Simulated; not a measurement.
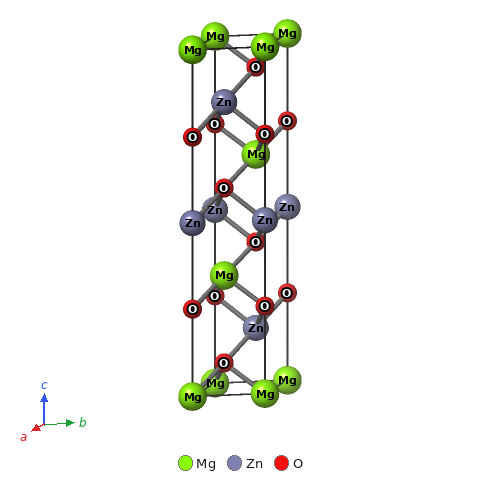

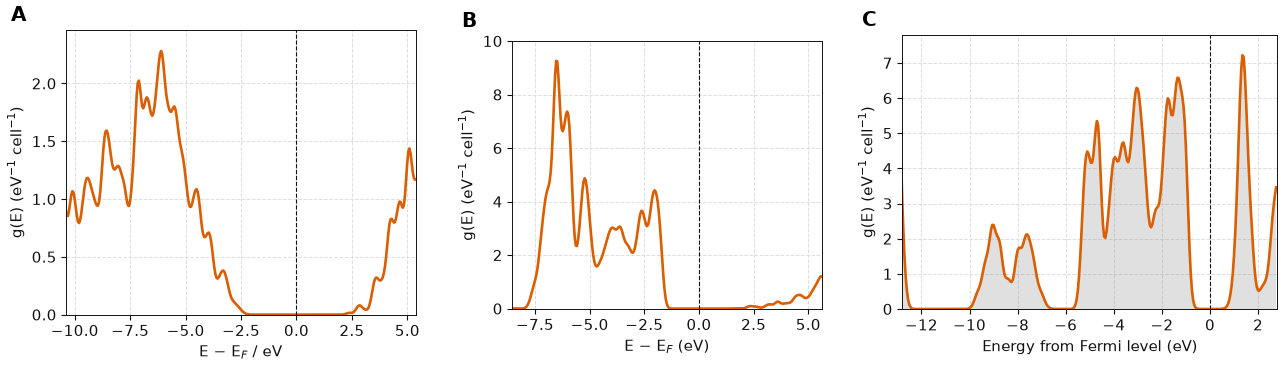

The first picture shows a structure, the second three computed total densities of states of different materials (energies from the Fermi level, put mid-gap where there is a gap; curves built from the levels of the k mesh are broadened by Gaussians of 0.3 to 0.4 eV). The structure was calculated with DFT, r2SCAN, plane waves, PAW, no spin polarisation.

> Which plot belongs to the structure shown?

B. The structure is MgZnO₂, space group R-3m (No. 166), 4 atoms in the cell, epitaxial (xy) strain +1.5%, and the calculation gives a gap of 3.3 eV. The others: A is BN, space group Cmc2_1, 4 atoms in the cell, uniaxial (y) strain −5.0% (PBE, gap 4.7 eV); C is GeSe₂, space group I2_12_12_1, 6 atoms in the cell, uniaxial (y) strain −2.8% (PBE, gap 1.6 eV).

Wall time of the runs: r2SCAN single point (4 atoms), 10 s; PBE single point (2 runs, 4 to 6 atoms), 4.1 to 22 s each. They ran on 4 threads of Intel Xeon at 2.5 GHz (Skylake/Cascade Lake). This isn't a like-for-like benchmark. The hosts were shared with other jobs. The program was a development build.
